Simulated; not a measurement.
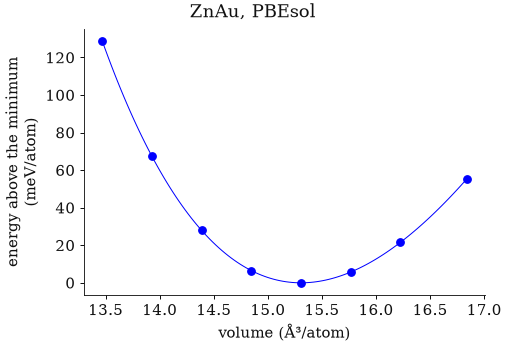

The figure shows the energy above the minimum against volume for ZnAu, space group Pm-3m (No. 221).

Starting cell:
```xyz
2
Lattice="3.1282 0.0000 0.0000 0.0000 3.1282 0.0000 0.0000 0.0000 3.1282" Properties=species:S:1:pos:R:3 pbc="T T T"
Zn    1.5641    1.5641    1.5641
Au    0.0000    0.0000    0.0000
```

Computed with an electronic-structure code: third-order Birch-Murnaghan fit to density functional energies at scaled volumes of the given relaxed cell, shape and atoms relaxed at each volume (as far as symmetry leaves them free); energies count from the fitted minimum; plane waves with PAW datasets, Γ-centred k mesh. Level: PBEsol, no spin polarisation.

wave cutoff 420 eV; k mesh 14×14×14; occupations Gaussian; smearing width 0.1 eV.

From this curve and the settings, what does the calculation give for the pressure at the same points?

The pressure falls from 25.75 GPa at volume 13.469 Å³/atom to −10.43 GPa at 16.836 Å³/atom, and changes sign near 15.31 Å³/atom.

```tsv
volume (Å³/atom)	pressure (GPa)
13.469	25.75
13.928	17.36
14.387	10.43
14.846	4.71
15.306	0.00
15.765	-3.87
16.224	-7.06
16.836	-10.43
```

Wall-clock times with 2 atoms in the input, where recorded: PBEsol single point (7 runs), 2.7 to 5 s each on one thread of Intel Xeon Platinum 8488C (Sapphire Rapids); PBEsol cell relaxation, 11 s on 2 threads of Arm Neoverse V1. This isn't a like-for-like benchmark. The hosts were shared, so the times are rough. The program was a development build.
